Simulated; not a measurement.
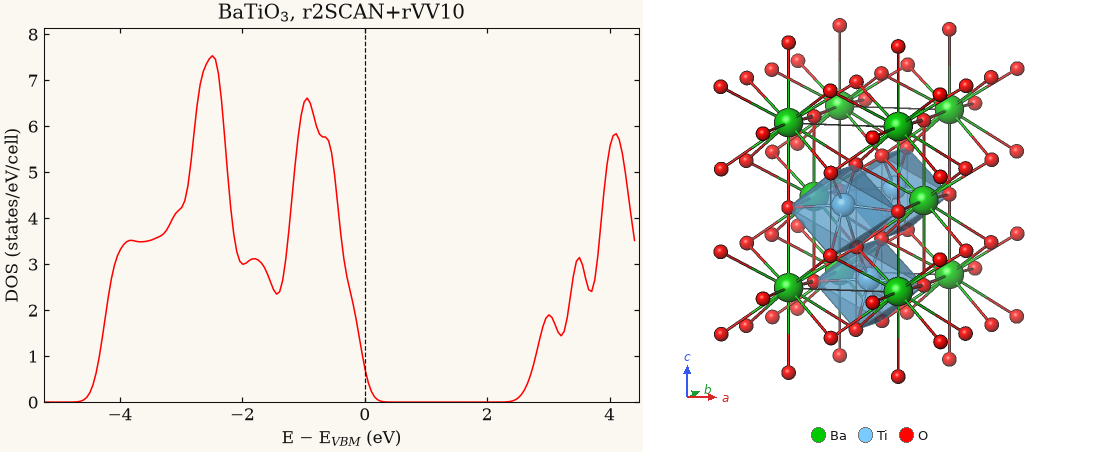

Density of states, beside the structure. Energies are counted from the top of the valence band. The curve is built from the levels of the k mesh with Gaussians 0.3 eV wide, which also blur the band edges.

System: BaTiO3, space group Amm2, 5 atoms in the cell.

Level of theory: DFT, r2SCAN+rVV10, plane waves, PAW, no spin polarisation, 8×8×8 k mesh, Fermi-Dirac smearing of 0.03 eV.

### Is there a gap at the Fermi level, and how wide?

There is a gap; over the k points computed it is 2.56 eV (indirect; the smallest direct gap is 2.92 eV).

### How wide is the upper valence band?

The upper group of valence states starts about 4.5 eV under the valence-band top, with a gap beneath it; it holds about 18 electrons a cell.

Timing: the r2SCAN+rVV10 single point behind this (5 atoms in its input) took 33 s of wall time on 2 threads of Arm Neoverse V2, with a peak memory of 0.62 GiB. The host was shared, so the time is rough. The program was a development build.
